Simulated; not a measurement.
W$_{2}$N$_{3}$: single-point calculation

W$_{2}$N$_{3}$ (P3m1, 10 atoms in the cell), computed with DFT PBE, scalar-relativistic, plane waves, PAW, no spin polarisation.

The structure derives from a Materials Project entry. It belongs to a series of runs on one base structure; here: the crystal opened by +0.25 A across the cut. Figures and captions count atoms from 1; the log counts them from 0 in places.

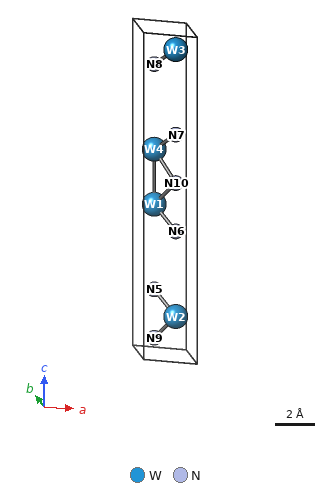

*The structure as given in the input (ball-and-stick view of the cell of the calculation, set on other vectors, seen slightly off an axis; atoms are numbered from 1 in the order of the input). An atom can appear more than once, as a periodic image.*

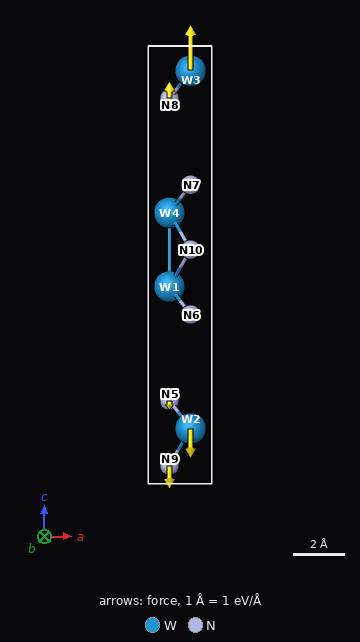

*Forces on the atoms as yellow arrows (ball-and-stick view of the cell of the calculation, set on other vectors, along the b axis; atoms are numbered from 1 in the order of the input); the smallest are left out.*

The largest act on W3 (1.87 eV/Å); W2 (1.23 eV/Å); N9 (0.99 eV/Å); N8 (0.74 eV/Å). The geometry is not a stationary point of this energy.

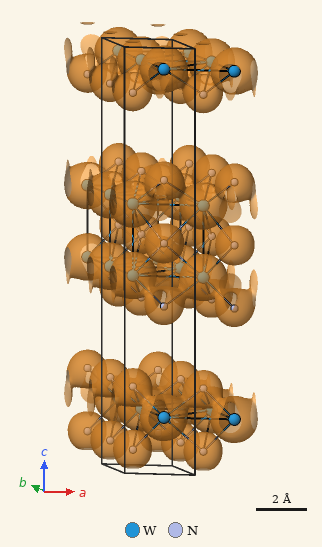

*Isosurface of the valence electron density at 0.8 e/Å³ (orange), seen slightly off an axis. Sticks mark near contacts. The outline is the cell set on symmetry axes.*

At this value the density is joined into sheets; it holds about 70 % of the electrons treated as valence (semicore included). It is pinched off along the W–W (2.91 Å) and W–N (2.23 Å) contacts. On the grid the lowest density along these lines, outside the cores, is 0.94 e/Å³ (W–N, 2.02 Å), 0.35 e/Å³ (W–W, 2.91 Å) and 0.56 e/Å³ (W–N, 2.23 Å). The fields are those of the smooth PAW valence density.

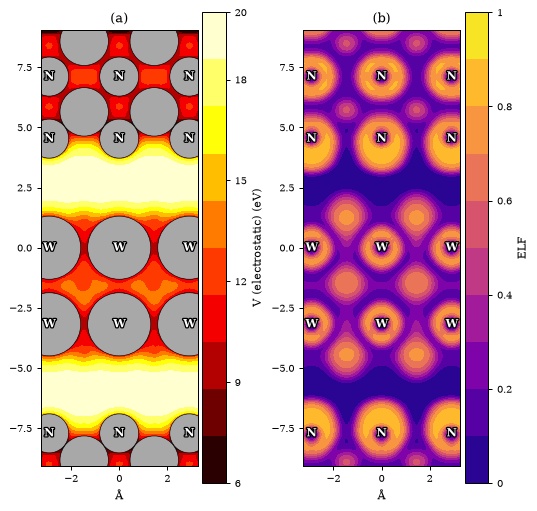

*(a) electrostatic potential energy of an electron; (b) electron localisation function on the (100) plane of the conventional cell. Grey discs, where drawn, cover atomic cores.*

The section cuts through W and N sites. W–W (2.91 Å): the ELF is about 0.30 at the midpoint (no localised pair between them). The strong features right at W lie inside the PAW spheres (semicore, d or f shells) and say nothing about bonding. Outside the cores the potential energy rises away from the atoms and is highest about 1.6 Å from the nearest atoms; outside the discs it spans about 13 eV, and its zero is arbitrary.

The input that produced these results follows, with the program's output.

## Input
```yaml
crystal:
  lattice:
    - [-2.9109627507, 0.0, 0.0]
    - [-1.4554813754, -2.5209676916, 0.0]
    - [0.0, 0.0, 17.40499833]
  atoms:
    - { symbol: W, position: [0.6666666667, 0.6666666667, 0.4506856973] }
    - { symbol: W, position: [0.3333333333, 0.3333333333, 0.1264043622] }
    - { symbol: W, position: [0.3333333333, 0.3333333333, 0.9435038523] }
    - { symbol: W, position: [0.6666666667, 0.6666666667, 0.6192225172] }
    - { symbol: "N", position: [0.6666666667, 0.6666666667, 0.1903103028] }
    - { symbol: "N", position: [0.3333333333, 0.3333333333, 0.3867797567] }
    - { symbol: "N", position: [0.3333333333, 0.3333333333, 0.6831284578] }
    - { symbol: "N", position: [0.6666666667, 0.6666666667, 0.8795979117] }
    - { symbol: "N", position: [0.6666666667, 0.6666666667, 0.0421359523] }
    - { symbol: "N", position: [0.3333333333, 0.3333333333, 0.5349541073] }
basis:
  ecutwfc: 420
kpoints:
  mp_grid: { grid: [15, 15, 3] }
hamiltonian:
  xc: pbe
scf:
  occupations: { method: gaussian, width: 0.15 }
output:
  forces: true
  stress: true
  eigenvalues: true
  write_density: true
  write_potential: true
  elf: true
  volumetric_format: npy
```

Launched with:
```bash
dft run input.yaml --threads 2 --pin off --max-ram 5120MiB --backend cpu --events-out ev --progress --plain --runs-dir out
```

## What the program printed
```
Engine: dft, x86_64-unknown-linux-gnu
Pseudopotentials: kind: paw
Pseudopotential: W, paw, valence charge 14, recommended cutoff 420 eV (normal), W.paw
Pseudopotential: N, paw, valence charge 5, recommended cutoff 420 eV (normal), N.paw
Functional definition: PBE
  parameter kappa = 0.804
  parameter beta = 0.06672455060314922
  exchange = pbe_x(kappa = kappa, mu = beta*pi^2/3)
  correlation = pbe_c(beta = beta)
Crystal: 10 atoms, lattice volume = 127.726 Å³
Basis set: ecut = 420 eV, 2495 PW (Γ), exchange–correlation on 40×40×240 points (8 copies of the dense FFT grid, shifted against one another)
Bands: 53, of which v1, the nominal top of the filled ones, is band 43 counted from 1 (42 counted from 0)
Symmetry: 6 space group operations
Space group: P3m1 (ITA 156), of the structure as read, at distance tolerance 5.0e-5 Å
k-points: 73 of 675 (time reversal used)
Non-local potential: W, projectors of the file, l = 0: 3, l = 1: 2, l = 2: 2, l = 3: 1
Non-local potential: N, projectors of the file, l = 0: 2, l = 1: 2, l = 2: 1
PAW form: soft (Blöchl's): semilocal exchange-correlation on the pseudo side does not see the compensation charge
PAW one-centre angular grid: W, 590 points (default); XC on 64 Gauss nodes
PAW one-centre angular grid: N, 110 points (default); XC on 64 Gauss nodes
Initial density: superposition of atomic densities (neutral atoms: chi_scale 0, normalization atom), corrected by the library's trained network
Initial wavefunctions: pseudopotential atomic-orbital guess
Functional: x = pbe(κ = 0.804, μ = 0.2195149727645171), c = pbe(β = 0.06672455060314922)
SCF iter   1: F=—  HF=-43844.061500 eV  |F-HF|=—  |Δ(HF+E_count)|=         —  Δρ=1.12e-2  dr2=1.22e0  ethr=1.77e-3  ⟨swp⟩=7.1  Hψ=17116  notcnv=0
preconditioner: auto → LDOS  [metal: Δε(μ)=0.014 eV  Ē_g=9.040 eV  σ=0.150 eV  W_gap=0.05  n_scr=32 (ndim 8)  ℏωp=24.1 eV  f_vac=0.143  D(μ)=4.13/eV (n_scr^D=12)  β→1.0]
SCF iter   2: F=—  HF=-43844.021345 eV  |F-HF|=—  |Δ(HF+E_count)|=   4.02e-2  Δρ=5.01e-3  dr2=7.64e-2  ethr=1.42e-3  ⟨swp⟩=2.0  Hψ=4693  notcnv=0  defer=48
SCF iter   3: F=—  HF=-43844.015987 eV  |F-HF|=—  |Δ(HF+E_count)|=   5.36e-3  Δρ=3.29e-3  dr2=2.12e-2  ethr=8.89e-5  ⟨swp⟩=2.2  Hψ=5804  notcnv=0  defer=48
SCF iter   4: F=—  HF=-43844.012501 eV  |F-HF|=—  |Δ(HF+E_count)|=   3.49e-3  Δρ=3.72e-4  dr2=2.51e-4  ethr=2.47e-5  ⟨swp⟩=2.0  Hψ=5594  notcnv=0  defer=48
SCF iter   5: F=—  HF=-43844.012469 eV  |F-HF|=—  |Δ(HF+E_count)|=   3.13e-5  Δρ=1.26e-4  dr2=3.05e-5  ethr=2.91e-7  ⟨swp⟩=2.8  Hψ=6192  notcnv=0  defer=43
SCF iter   6: F=—  HF=-43844.012470 eV  |F-HF|=—  |Δ(HF+E_count)|=   8.57e-8  Δρ=5.11e-5  dr2=4.11e-6  ethr=3.55e-8  ⟨swp⟩=2.0  Hψ=5769  notcnv=0  defer=1
SCF iter   7: F=—  HF=-43844.012469 eV  |F-HF|=—  |Δ(HF+E_count)|=   2.17e-7  Δρ=1.90e-5  dr2=4.31e-7  ethr=4.78e-9  ⟨swp⟩=2.1  Hψ=5744  notcnv=0  defer=1
SCF iter   8: F=-43844.012469 eV  HF=-43844.012469 eV  |F-HF|=2.59e-9  |Δ(HF+E_count)|=   8.45e-9  Δρ=4.70e-6  dr2=2.02e-8  ethr=1.16e-10  ⟨swp⟩=21.0  Hψ=34261  notcnv=0
SCF 1 converged in 8 iterations: F = -43844.012469 eV  dr2 = 2.02e-8
  greatest PAW one-centre occupation: 1.000 electrons in one spin orbital (limit 2), on the W atom at site 1 (counted from 0), in its partial waves of l = 0
SCF converged after 8 iterations
Free energy (F): -43844.012469 eV
Harris-Foulkes:  -43844.012469 eV  (|F-HF|=2.59e-9)
Internal energy: -43843.966884 eV  (E = F + TS)
E sigma→0 (E₀):  -43843.989677 eV
Entropy (-TS):   -0.045586 eV (-4.559 meV/atom)
Fermi energy:    12.972532 eV
--- Per-component energies (eV) ---
  E_band       = -773.660445
  E_kinetic    = 2571.441672
  E_local      = -8332.394504  (includes V_loc(G=0)·N_el)
  E_nonlocal   = 271.745299
  E_hartree    = 3366.577985
  E_xc         = -1424.540241
  E_vxc        = -1408.236782  (∫ρ·V_xc dr)
  E_paw        = -35009.040273  (= ΣΔE_a)
  E_vpaw       = -609.373934  (= ΣTr[D̂ρ^β])
  E_aug_tail   = 0.000297  (compensation charges beyond the density's cutoff)
  E_ewald      = -5287.757118
  E_smearing   = -0.045586  (= −TS)
  E_closure    = 0.000000  (closes the sum)
  Σ components = -43844.012469   (vs F -43844.012469, Δ=0.00e0)
--- Forces (eV/Å), atoms counted from 1 ---
  atom   1  W     -0.00000000     0.00000000    -0.02110557
  atom   2  W     -0.00000000    -0.00000000    -1.22718115
  atom   3  W      0.00000000    -0.00000000     1.87091967
  atom   4  W     -0.00000000     0.00000000     0.00137950
  atom   5  N      0.00000000    -0.00000000    -0.39155677
  atom   6  N     -0.00000000     0.00000000     0.00476718
  atom   7  N     -0.00000000     0.00000000     0.01102615
  atom   8  N      0.00000000    -0.00000000     0.73507484
  atom   9  N      0.00000000    -0.00000000    -0.98694800
  atom  10  N     -0.00000000     0.00000000     0.00364453
  max |Σ_I F_I| component: 2.04e-5 eV/Å
--- Stress (GPa, compression-positive) ---
       -0.656253      -0.000000      -0.000000
        0.000000      -0.656253       0.000000
       -0.000000       0.000000     -10.063624
  P = ⅓ Tr σ = -3.7920 GPa (-37.920 kbar)
--- Band table (eV; the first three rows and the last of 73) ---
  k-point 0: bands = ["-62.0464", "-61.9458", "-61.9322", "-61.7692", "-26.4602", "-26.4000", "-26.1747", "-26.1109", "-25.8963", "-25.8963", "-25.8474", "-25.8474", "-25.8239", "-25.8239", "-25.6547", "-25.6547", "-4.6594", "-3.9487", "-2.4847", "-2.4446", "-1.2493", "-1.2010", "5.3307", "5.7020", "6.9402", "7.1810", "7.9535", "7.9535", "8.4137", "8.4137", "8.6574", "8.6574", "8.6655", "8.6655", "9.4901", "9.4901", "10.2289", "10.2289", "10.2329", "10.6503", "13.4140", "13.4140", "13.4201", "13.4201", "13.6820", "14.3464", "14.8769", "15.4252", "15.7473", "15.7473", "15.8471", "15.8471", "16.1902"]
  k-point 1: bands = ["-62.0464", "-61.9458", "-61.9322", "-61.7692", "-26.4602", "-26.4000", "-26.1747", "-26.1108", "-25.8963", "-25.8963", "-25.8474", "-25.8474", "-25.8239", "-25.8239", "-25.6547", "-25.6547", "-4.6594", "-3.9488", "-2.4768", "-2.4528", "-1.2417", "-1.2081", "5.3390", "5.6870", "7.0012", "7.1246", "7.9536", "7.9536", "8.4137", "8.4137", "8.6577", "8.6577", "8.6654", "8.6654", "9.4902", "9.4902", "10.2291", "10.2291", "10.2608", "10.6205", "13.4144", "13.4144", "13.4196", "13.4196", "13.7613", "14.1881", "15.0284", "15.3526", "15.7474", "15.7474", "15.8472", "15.8472", "16.1967"]
  k-point 2: bands = ["-62.0439", "-61.9432", "-61.9297", "-61.7667", "-26.4528", "-26.3939", "-26.1690", "-26.1047", "-25.9326", "-25.9044", "-25.8859", "-25.8610", "-25.8558", "-25.8321", "-25.6924", "-25.6630", "-4.5756", "-3.8625", "-2.4184", "-2.3794", "-1.2596", "-1.2074", "5.3819", "5.7552", "7.0333", "7.2697", "7.7743", "8.0450", "8.2405", "8.4879", "8.5033", "8.5064", "8.7287", "8.7356", "9.3755", "9.3825", "9.9978", "10.1188", "10.2929", "10.5834", "13.3816", "13.3895", "13.4064", "13.4429", "13.6697", "14.2487", "14.9359", "15.4435", "15.6135", "15.7313", "15.8071", "15.9545", "16.5652"]
  k-point 72: bands = ["-61.9820", "-61.8795", "-61.8666", "-61.7035", "-26.4992", "-26.4853", "-26.4425", "-26.4156", "-26.3835", "-26.3476", "-26.2812", "-26.2651", "-26.2342", "-26.1829", "-26.0169", "-25.9410", "-2.6649", "-1.7381", "-1.2347", "-1.1411", "-1.1301", "-1.0477", "5.0026", "5.8663", "6.0909", "6.2272", "6.8463", "6.8659", "7.3154", "7.3674", "8.1767", "8.3574", "9.3956", "9.5001", "10.2200", "10.3257", "10.3582", "10.4092", "11.0630", "11.1281", "11.1598", "11.1864", "12.3166", "12.5004", "13.9792", "14.4801", "14.9739", "14.9961", "15.1419", "15.7951", "16.6437", "16.8937", "18.0724"]
```

## Key numbers

| quantity | value |
| --- | --- |
| outcome | converged |
| space group (tolerance 0.01 Å) | P3m1 (156) |
| electrons treated | 86 |
| free energy | −43844.0125 eV |
| Fermi energy | 12.973 eV |
| gap on the k-point mesh | none (metallic) |
| pressure | −3.79 GPa |
| largest force (length of the vector) | 1.871 eV/Å |
| hardware | 2 threads of Oxide Virtual Turin-like (Zen 5), 32 GiB of memory available, shared host |
| wall time | 13 s (CPU time 25 s) |
| peak memory | 0.67 GiB |

## Remarks

Spin–orbit coupling is left out, which matters for W.
